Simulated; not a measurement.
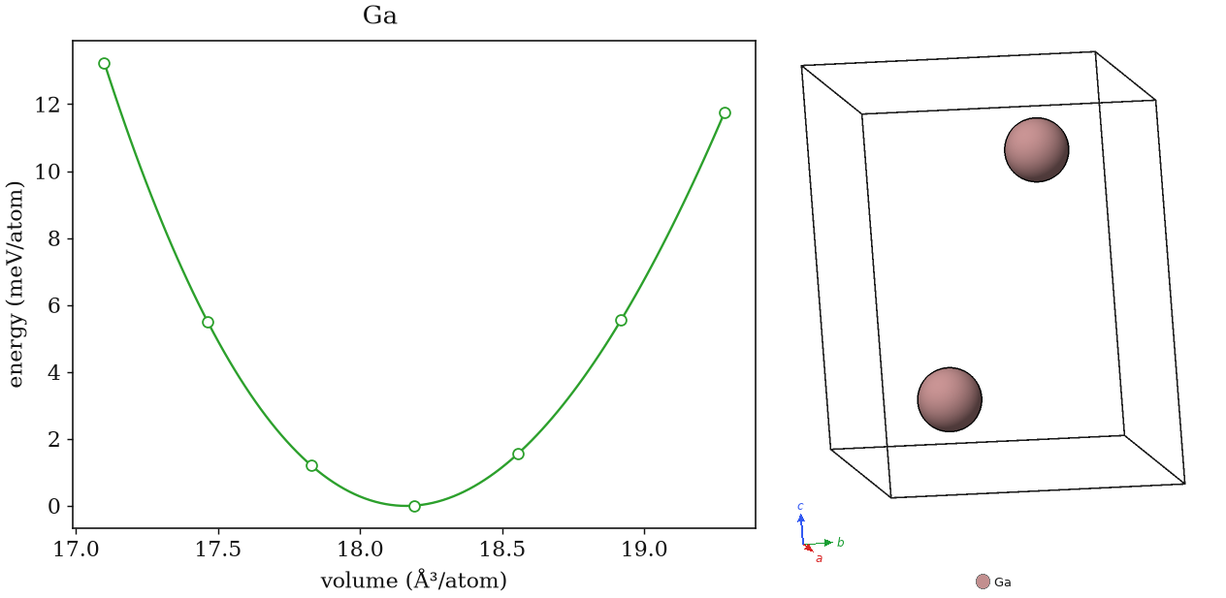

Plotted: energy against volume for Ga, space group P2_1/m (No. 11). The conventional cell is drawn beside the plot.

Structure:
```
Ga
1.0
     2.77842    0.00000    0.00000
     0.00000    3.28161    0.00000
    -1.34343    0.00000    3.99027
Ga
2
Direct
  0.13460 0.75000 0.77017
  0.86540 0.25000 0.22983
```

Method: plane-wave DFT, no spin polarisation; energies at scaled volumes of the given cell, shape and fractions fixed, counted from the fit's minimum, third-order Birch-Murnaghan fit. Level: r2SCAN.

k mesh 10×8×7; occupations Fermi–Dirac; smearing width 0.05 eV; potentials built-in PAW; wave cutoff 500 eV; density cutoff 2000 eV.

This calculation gives: equilibrium volume 18.16 Å³/atom and bulk modulus 61.0 GPa.

Now the level changes from r2SCAN to LDA. The second calculation uses wave cutoff 420.0 eV. What happens?

The equilibrium volume falls from 18.16 to 17.35 Å³/atom (−4.5 %) and the bulk modulus rises from 61.0 to 65.2 GPa (+6.9 %).

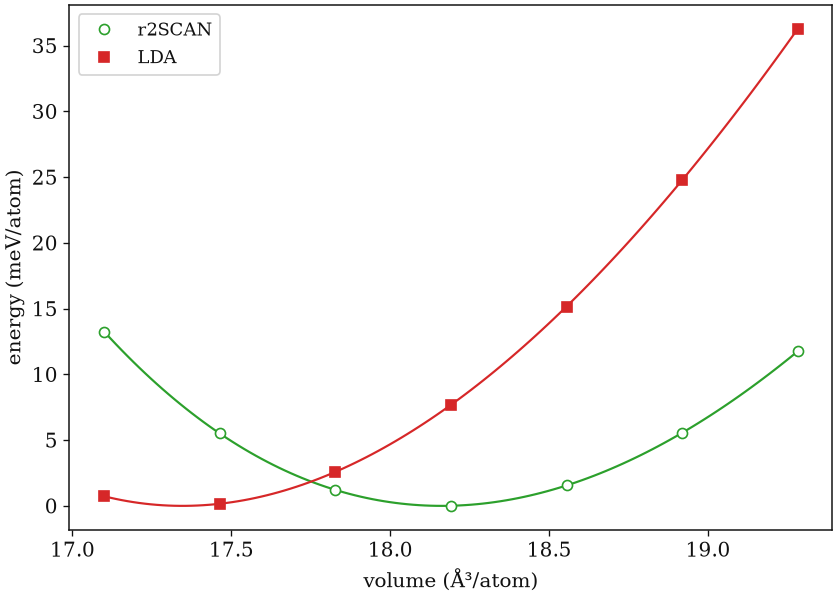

The two results together.

For both, limits of the calculation: shape and atomic fractions are frozen while scaling, which makes layered, chain and framework solids too stiff.

V0 and the bulk modulus come from third-order Birch–Murnaghan fits.

Wall times with 2 atoms in the input: LDA single point (7 runs), 1.2 to 1.7 s each; r2SCAN single point (7 runs), 2.2 to 3.7 s each; LDA equation of state, 10 s; r2SCAN equation of state, 21 s. They ran on 2 threads of AMD EPYC 9R45 (Zen 5). This isn't a like-for-like benchmark. The hosts were shared with other jobs. The program was a development build.
